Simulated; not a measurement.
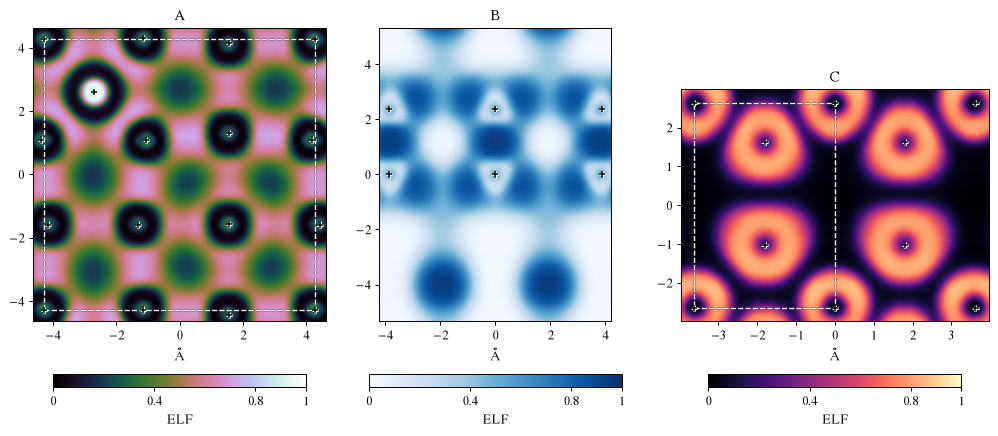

The electron localisation function of 3 systems, each on a plane through atoms (crosses mark nuclei in the plane).

All numbers below come from an electronic-structure code, DFT PBE, scalar-relativistic, plane waves, PAW.

System 1: Si, the (010) plane of the conventional cell. Space group P-3m1; not relaxed (largest force 1.3 eV/Å); computed pressure about −2 GPa in this cell.

System 2: LiAl27 (cell with a defect), the (110) plane of the calculation cell. 

System 3: ZrO2, the (100) plane of the conventional cell. Space group P4₂/nmc.

```yaml
crystal:
  lattice:
    - [3.62107, 0.00000, 0.00000]
    - [0.00000, 3.62107, 0.00000]
    - [0.00000, 0.00000, 5.28246]
  atoms:
    - { symbol: Zr, position: [0.00000, 0.00000, 0.00000] }
    - { symbol: Zr, position: [0.50000, 0.50000, 0.50000] }
    - { symbol: O, position: [0.00000, 0.50000, 0.19279] }
    - { symbol: O, position: [0.00000, 0.50000, 0.69279] }
    - { symbol: O, position: [0.50000, 0.00000, 0.30721] }
    - { symbol: O, position: [0.50000, 0.00000, 0.80721] }
```

Question: Which map belongs to which system?

Answer: Panel A is system 2, LiAl27: the plane holds Al and Li. Li–Al (2.25 Å): the ELF peaks at about 0.70 in the valence shell of Al, 1.0 Å from its nucleus, and is about 0.60 at the midpoint. Panel B is system 1, Si: the plane holds Si. Si–Si (2.37 Å): the ELF peaks at about 0.95 between the atoms: a covalent bond. Panel C is system 3, ZrO2: the plane holds Zr and O. Zr–O (2.08 Å): the ELF peaks at about 0.85 in the valence shell of O, 0.6 Å from its nucleus, and drops to about 0.25 between the two atoms (no localised pair shows between them).

Wall times: PBE single point (2 runs, 6 atoms), 2.6 to 55 s each on 1 to 2 threads of Arm Neoverse V2; PBE relaxation (28 atoms), 35 s on 4 threads of Intel Xeon 6975P-C (Granite Rapids). Launch command of the longest: `dft run input.yaml --threads 1 --pin off --max-ram 2560MiB --backend cpu --events-out ev --progress --plain --runs-dir out`. The times give a sense of scale, and aren't a controlled comparison. The hosts were shared with other jobs. The program was a development build.
